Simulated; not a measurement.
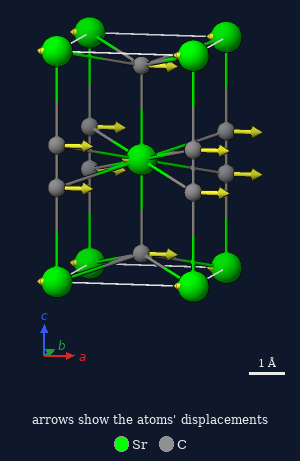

The lowest optical mode of solid SrC2, space group I4/mmm (No. 139), at the zone centre. The yellow arrows are the displacements of the atoms (eigenvector over the root of the mass), of arbitrary overall length and sign. The picture is a ball-and-stick view of the conventional cell (2 times the calculation's cell), seen slightly off an axis. Lengths and directions refer to the drawn axes.

All numbers below come from an electronic-structure code, DFT r2SCAN, scalar-relativistic, plane waves, PAW. Settings: plane-wave cutoff 500 eV; k-point mesh 10 × 10 × 10; occupations fixed; no spin polarisation.

Frequencies are those without the non-analytic (LO–TO) term.

### Is the structure stable against all modes at this point?

Yes: this softest mode has a real frequency, and so have all others here. That speaks for this wave vector alone: the rest of the zone wasn't checked in this run. This is the E_u mode (doubly degenerate; one member of the set is drawn) at 196 cm⁻¹, the lowest optical level, infrared-active by symmetry. The C sublattice moves against the Sr sublattice, along a; the kinetic energy is shared as C 78 %, Sr 22 %. Its infrared intensity is 14 (D/Å)²/amu for the set.

Run time: the r2SCAN phonon run behind this took 25 min of wall time on one thread of Arm Neoverse N1, with a peak memory of 2.5 GiB. Launch command: `dft run input.yaml --threads 1 --pin off --max-ram 3072MiB --backend cpu --events-out ev --progress --plain --runs-dir out`. The host was shared, so the time is rough. The program was a development build.
